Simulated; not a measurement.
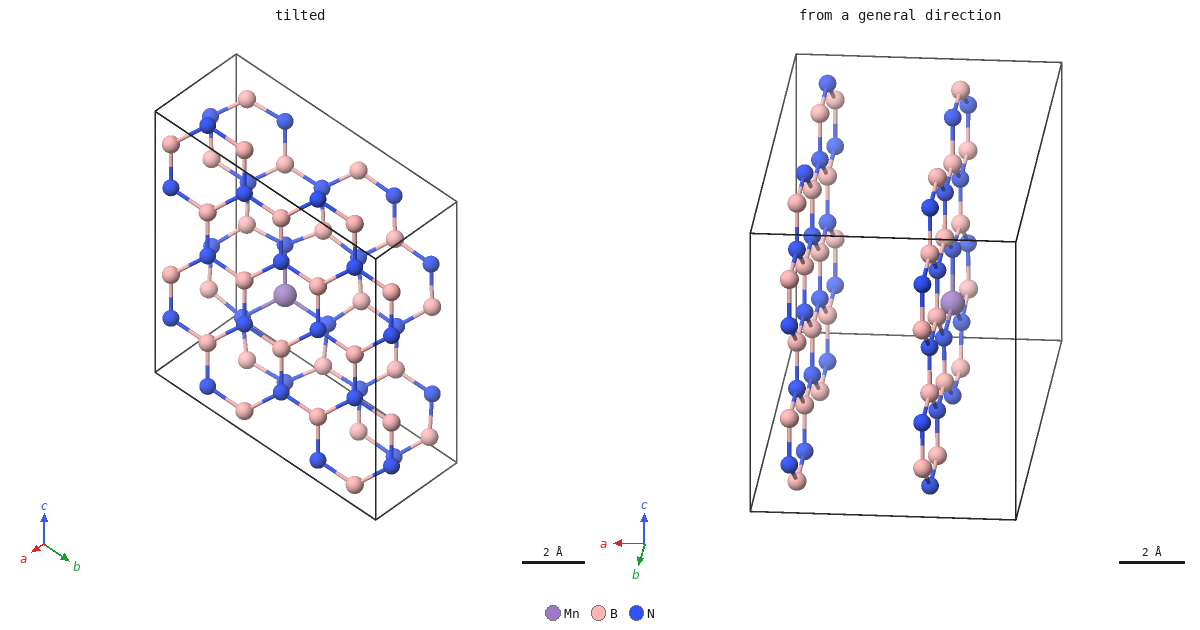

The crystal in a ball-and-stick representation, seen slightly off an axis and from a general direction. Thin lines show the supercell, with boundary atoms drawn in all their periodic places. The host is BN, in a cell of 48 sites, and the cell carries a charge of +1.

**Spot the defect.**

Manganese on a boron site (a substitutional impurity). It is bonded to three N in a trigonal planar arrangement at about 1.7 Å.

Calculation details: DFT PBE, scalar-relativistic, plane waves, PAW; plane waves up to 420 eV, a 2×2×2 sampling of the Brillouin zone, Gaussian smearing of 0.01 eV, collinear spins.

**Does a spin moment come with the defect?**

Yes, a net moment of 3.0 μB per cell in this solution.

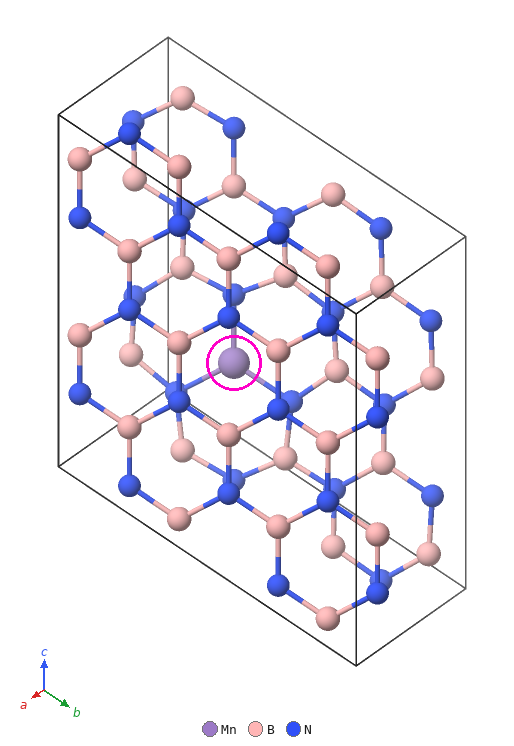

The same cell with a ring at the defect's site.

The atoms were relaxed in the host's cell with DFT PBE, scalar-relativistic, plane waves, PAW.

Time and hardware: a run of the PBE relaxation behind this (48 atoms in its input) needed 86 s on 4 threads of Arm Neoverse V1, with a peak memory of 2.1 GiB. The machine was shared with other jobs. The program was a development build.
